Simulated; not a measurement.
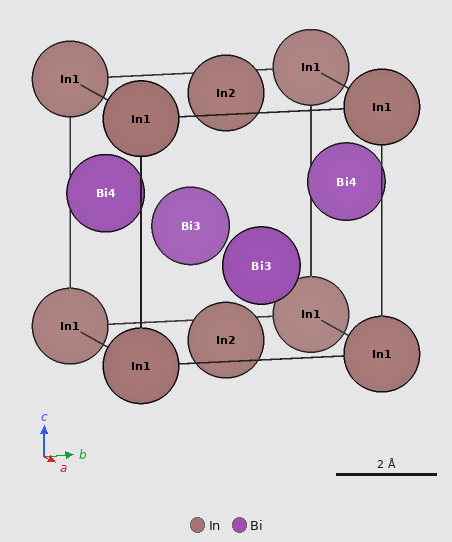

The structure (spheres-only view of the cell of the calculation, seen slightly off an axis; atoms are numbered from 1 in the order of the input). An atom can appear more than once, as a periodic image.

**Single-point calculation of InBi**

InBi (P4/nmm, 4 atoms in the cell), computed with DFT, PBE, plane waves, PAW, spin-orbit coupling.

The structure derives from an entry of the Crystallography Open Database. Some settings of this run were made unusual or wrong on purpose. Figures and captions count atoms from 1; the log counts them from 0 in places.

What the program printed
```
Warning: crystal.symmetry: narrowed to the stabiliser of the k-point mesh — unitary ops 16 → 8, anti-unitary 16 → 8; excluded 16 operations that carry a point of the 8×7×9 mesh (shift [0, 0, 0]) off the mesh (the run samples exactly the mesh kpoints.mp_grid names, as under crystal.symmetry.detect: false, and its converged state has the mesh's symmetry, not the crystal's; ε∞, the Born charges and the force constants of a linear response (`dielectric:` by the response, `phonons.method: dfpt`) are averaged over those of the crystal's operations that the state keeps within a tolerance, where `mesh_tensors`, `unaveraged_element` or `gamma_mean_max_change_ev_ang2` stands beside them; a row that `dielectric.field_direction` solves alone is averaged likewise, with nothing beside; a Γ-centred mesh of equal divisions is mapped onto itself by every operation and keeps the whole group, as does a half-shifted one under kpoints.further_shifts: images)
Engine: dft, x86_64-unknown-linux-gnu
Pseudopotentials: kind: paw_fr
Pseudopotential: In, paw_fr, valence charge 13, recommended cutoff 420 eV (normal), In.paw#standard-fr
Pseudopotential: Bi, paw_fr, valence charge 15, recommended cutoff 420 eV (normal), Bi.paw#standard-fr
Functional definition: PBE
  parameter kappa = 0.804
  parameter beta = 0.06672455060314922
  exchange = pbe_x(kappa = kappa, mu = beta*pi^2/3)
  correlation = pbe_c(beta = beta)
non-collinear run that drives no moment, with spin-orbit: no starting moment large enough to seed its density (crystal.atoms[].spin), no starting occupations that ask for one, no magnetisation constraint and no magnetic field, so the semilocal B_xc is pinned to zero
Crystal: 4 atoms, lattice volume = 128.784 Å³
Basis set: ecut = 420 eV, 2517 PW (Γ), exchange–correlation on 72×72×72 points (8 copies of the dense FFT grid, shifted against one another)
Bands: 68, of which v1, the nominal top of the filled ones, is band 56 counted from 1 (55 counted from 0)
Symmetry: 8 space group operations + 8 with time reversal
k-points: 100 of 504
Projection manifold: j_resolved (fully-relativistic pseudo-atomic orbitals)
Non-local potential: In, projectors of the file, l = 0: 2, l = 1: 4, l = 2: 4, l = 3: 4
Non-local potential: Bi, projectors of the file, l = 0: 2, l = 1: 4, l = 2: 4, l = 3: 4
PAW form: soft (Blöchl's): semilocal exchange-correlation on the pseudo side does not see the compensation charge
PAW one-centre angular grid: In, 590 points (default); XC on 64 Gauss nodes
PAW one-centre angular grid: Bi, 590 points (default); XC on 96 Gauss nodes
Initial density: superposition of atomic densities (chi_scale 0.1, normalization cell, long waves kept (reshape's long-wave potential 0.00 eV rms))
Initial wavefunctions: pseudopotential atomic-orbital guess
Functional: x = pbe(κ = 0.804, μ = 0.2195149727645171), c = pbe(β = 0.06672455060314922)
SCF iter   1: F=—  HF=-36076.544598 eV  |F-HF|=—  |Δ(HF+E_count)|=         —  Δρ=1.36e-2  dr2=4.13e-1  dr2_m=0.00e0 (ungated)  ethr=3.10e-3  |M|=0.00e0 ∫|m|=0.00e0 μB  |m|>n=0.0e0 m-floor=0.0e0 τ_xc=0.0e0  β_m=0.30  ⟨swp⟩=6.7  Hψ=17152  notcnv=0  defer=78
preconditioner: auto → Kerker (q_TF=auto, 2.375 Å⁻¹)  [metal: Δε(μ)=0.014 eV  Ē_g=16.987 eV  σ=0.050 eV  W_gap=0.16  n_scr=26 (ndim 8)  ℏωp=24.5 eV  f_vac=0.000  D(μ)=0.48/eV (n_scr^D=0)]
spin=Noncollinear: Kerker preconditioning applied to the charge; magnetization (m_x, m_y, m_z) channels mix plain (no charge-response kernel on spin).
SCF iter   2: F=—  HF=-36076.502507 eV  |F-HF|=—  |Δ(HF+E_count)|=   4.21e-2  Δρ=1.03e-2  dr2=2.55e-1  dr2_m=0.00e0 (ungated)  ethr=7.38e-4  |M|=0.00e0 ∫|m|=0.00e0 μB  |m|>n=0.0e0 m-floor=0.0e0 τ_xc=0.0e0  β_m=0.65  ⟨swp⟩=1.4  Hψ=4061  notcnv=0  defer=374
SCF iter   3: F=—  HF=-36076.447346 eV  |F-HF|=—  |Δ(HF+E_count)|=   5.52e-2  Δρ=1.89e-3  dr2=1.07e-2  dr2_m=0.00e0 (ungated)  ethr=4.55e-4  |M|=0.00e0 ∫|m|=0.00e0 μB  |m|>n=0.0e0 m-floor=0.0e0 τ_xc=0.0e0  β_m=0.82  ⟨swp⟩=2.3  Hψ=5887  notcnv=0  defer=560
SCF iter   4: F=—  HF=-36076.445552 eV  |F-HF|=—  |Δ(HF+E_count)|=   1.79e-3  Δρ=5.66e-4  dr2=8.06e-4  dr2_m=0.00e0 (ungated)  ethr=1.92e-5  |M|=0.00e0 ∫|m|=0.00e0 μB  |m|>n=0.0e0 m-floor=0.0e0 τ_xc=0.0e0  β_m=0.91  ⟨swp⟩=2.1  Hψ=4124  notcnv=0  defer=618
SCF iter   5: F=—  HF=-36076.445510 eV  |F-HF|=—  |Δ(HF+E_count)|=   4.27e-5  Δρ=2.08e-4  dr2=1.08e-4  dr2_m=0.00e0 (ungated)  ethr=1.44e-6  |M|=0.00e0 ∫|m|=0.00e0 μB  |m|>n=0.0e0 m-floor=0.0e0 τ_xc=0.0e0  β_m=0.95  ⟨swp⟩=3.0  Hψ=5767  notcnv=0  defer=618
SCF iter   6: F=—  HF=-36076.445502 eV  |F-HF|=—  |Δ(HF+E_count)|=   7.58e-6  Δρ=5.96e-5  dr2=6.34e-6  dr2_m=0.00e0 (ungated)  ethr=1.93e-7  |M|=0.00e0 ∫|m|=0.00e0 μB  |m|>n=0.0e0 m-floor=0.0e0 τ_xc=0.0e0  β_m=0.98  ⟨swp⟩=2.0  Hψ=5866  notcnv=0  defer=618
SCF iter   7: F=—  HF=-36076.445544 eV  |F-HF|=—  |Δ(HF+E_count)|=   4.18e-5  Δρ=1.77e-5  dr2=6.15e-7  dr2_m=0.00e0 (ungated)  ethr=1.13e-8  |M|=0.00e0 ∫|m|=0.00e0 μB  |m|>n=0.0e0 m-floor=0.0e0 τ_xc=0.0e0  β_m=0.97  ⟨swp⟩=2.0  Hψ=5176  notcnv=0  defer=618
SCF iter   8: F=-36076.445544 eV  HF=-36076.445544 eV  |F-HF|=2.09e-8  |Δ(HF+E_count)|=   1.05e-7  Δρ=6.82e-6  dr2=7.58e-8  dr2_m=0.00e0 (ungated)  ethr=1.79e-10  |M|=0.00e0 ∫|m|=0.00e0 μB  |m|>n=0.0e0 m-floor=0.0e0 τ_xc=0.0e0  ⟨swp⟩=4.7  Hψ=11311  notcnv=0
SCF 1 converged in 8 iterations: F = -36076.445544 eV  dr2 = 7.58e-8
  greatest PAW one-centre occupation: 0.986 electrons in one spin orbital (limit 2), on the Bi atom at site 3 (counted from 0), in its partial waves of l = 2
```

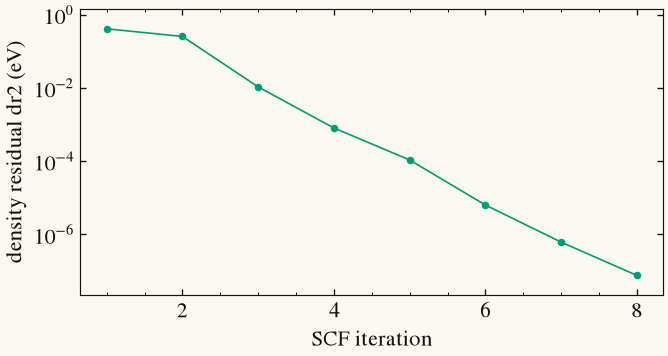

Convergence of the self-consistent field: density residual dr2 against the SCF iteration. The residual falls at every step.

```
SCF converged after 8 iterations
Magnetization: |M| = 0.0000 μB,  M = (+0.0000, +0.0000, +0.0000) μB
Absolute magnetization: 0.0000 μB (∫|m|)
  site 0: m = (+0.0000, +0.0000, +0.0000) μB, |m| = 0.0000 μB  (R = 1.31 Å)
  site 1: m = (+0.0000, +0.0000, +0.0000) μB, |m| = 0.0000 μB  (R = 1.31 Å)
  site 2: m = (+0.0000, +0.0000, +0.0000) μB, |m| = 0.0000 μB  (R = 1.31 Å)
  site 3: m = (+0.0000, +0.0000, +0.0000) μB, |m| = 0.0000 μB  (R = 1.31 Å)
Free energy (F): -36076.445544 eV
Harris-Foulkes:  -36076.445544 eV  (|F-HF|=2.09e-8)
Internal energy: -36076.444917 eV  (E = F + TS)
E sigma→0 (E₀):  -36076.445231 eV
Entropy (-TS):   -0.000627 eV (-0.157 meV/atom)
Fermi energy:    9.207621 eV
--- Per-component energies (eV) ---
  E_band       = -294.483295
  E_kinetic    = 1088.864125
  E_local      = -5400.788699  (includes V_loc(G=0)·N_el)
  E_nonlocal   = 1853.217513
  E_hartree    = 1912.544913
  E_xc         = -734.355378
  E_vxc        = -487.507220  (∫ρ·V_xc dr)
  E_paw        = -29720.635215  (= ΣΔE_a)
  E_vpaw       = -1173.361689  (= ΣTr[D̂ρ^β])
  E_aug_tail   = -0.000688  (compensation charges beyond the density's cutoff)
  E_ewald      = -5075.291488
  E_smearing   = -0.000627  (= −TS)
  E_closure    = -0.000000  (closes the sum)
  Σ components = -36076.445544   (vs F -36076.445544, Δ=0.00e0)
--- Forces (eV/Å), atoms counted from 1 ---
  atom   1  In     0.00000000     0.00000000    -0.01027963
  atom   2  In     0.00000000     0.00000000     0.01027963
  atom   3  Bi     0.00000000     0.00000000    -0.03140316
  atom   4  Bi     0.00000000     0.00000000     0.03140316
  max |Σ_I F_I| component: 6.94e-18 eV/Å
--- Stress (GPa, compression-positive) ---
       -0.017348       0.000000       0.000000
        0.000000      -0.163623       0.000000
        0.000000       0.000000      -0.052616
  P = ⅓ Tr σ = -0.0779 GPa (-0.779 kbar)
```

The run was set up as follows.

Input
```yaml
crystal:
  lattice:
    - [5.0529021104, 0.0, 0.0]
    - [0.0, 5.0529021104, 0.0]
    - [0.0, 0.0, 5.0440565035]
  atoms:
    - { symbol: In, position: [0.0, 0.0, 0.0] }
    - { symbol: In, position: [0.5, 0.5, 0.0] }
    - { symbol: Bi, position: [0.0, 0.5, 0.3820111558] }
    - { symbol: Bi, position: [0.5, 0.0, 0.6179888442] }
basis:
  ecutwfc: 420
  ecutrho_ratio: 4
kpoints:
  mp_grid: { grid: [8, 7, 9] }
hamiltonian:
  xc: pbe
scf:
  occupations: { method: gaussian, width: 0.05 }
  max_iter: 100
output:
  forces: true
  stress: true
magnetization:
  noncollinear: true
  spin_orbit: true
```

Launched with:
```bash
dft run input.yaml --threads 4 --pin off --max-ram 7168MiB --backend cpu --events-out ev --progress --plain --runs-dir out
```

Outcome

- outcome: converged
- space group (tolerance 0.01 Å): P4/nmm (129)
- electrons treated: 56
- free energy: −36076.4455 eV
- Fermi energy: 9.208 eV
- net moment of the cell: 0.00 μB
- integrated absolute moment: 0.00 μB
- pressure: −0.08 GPa
- largest force (length of the vector): 0.031 eV/Å
- hardware: 4 threads of Intel Xeon @ 2.50GHz (Skylake/Cascade Lake), 32 GiB of memory available, shared host
- wall time: 30 s (CPU time 2 min)
- peak memory: 1.7 GiB

The input was spoiled on purpose: a mesh that breaks the symmetry (`kpoints.mp_grid.grid`). It hardly changed the energy here: the run converged to that of the sound run within 1 meV per atom. The program warns: the k-point mesh lowers the symmetry that the run can use.
